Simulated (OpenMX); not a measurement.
```
Ti
1.0
     1.47500    2.55477    0.00000
    -4.42500    2.55477    0.00000
     0.00000    0.00000    4.68000
Ti
4
Direct
  0.00000 0.82699 0.74988
  0.50000 0.32699 0.74988
  0.49892 0.67409 0.25012
  0.99892 0.17409 0.25012
```

Space group Cmcm (the symbol depends on the tolerance); changed on purpose from its base cell (atoms moved at random by about 0.05 A); computed pressure about −2 GPa in this cell.

All numbers below come from OpenMX 3.8.5, Kohn-Sham DFT of a periodic cell, PBE, OpenMX 2013 PBE set.

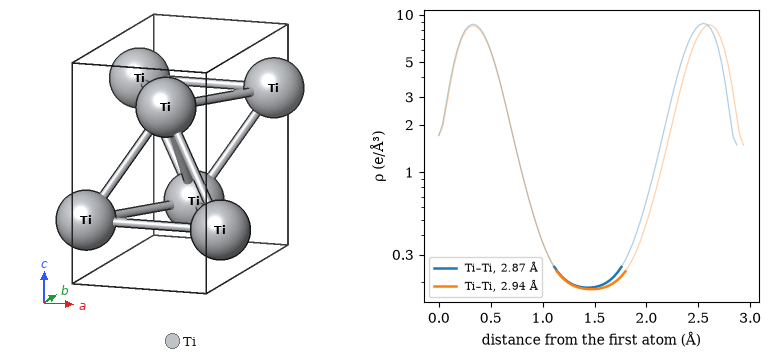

Ti. Valence pseudo-density along straight lines between neighbouring atoms. Thin, pale parts lie inside the atomic spheres. The structure is drawn too.

Core electrons are replaced by pseudopotentials, and the valence fields are smoothed inside the atomic spheres.

Q: What can be read from the curves?

A: Ti–Ti (2.87 Å): the density is about 0.18 e/Å³ at the midpoint.
Ti–Ti (2.94 Å): the density is about 0.18 e/Å³ at the midpoint.

The PBE single point behind this (2 atoms in its input) needed 92 s of wall time on one thread of Arm Neoverse V2. The command was `openmx Ti.dat -nt 1 > Ti.std`. The host was shared with other jobs.
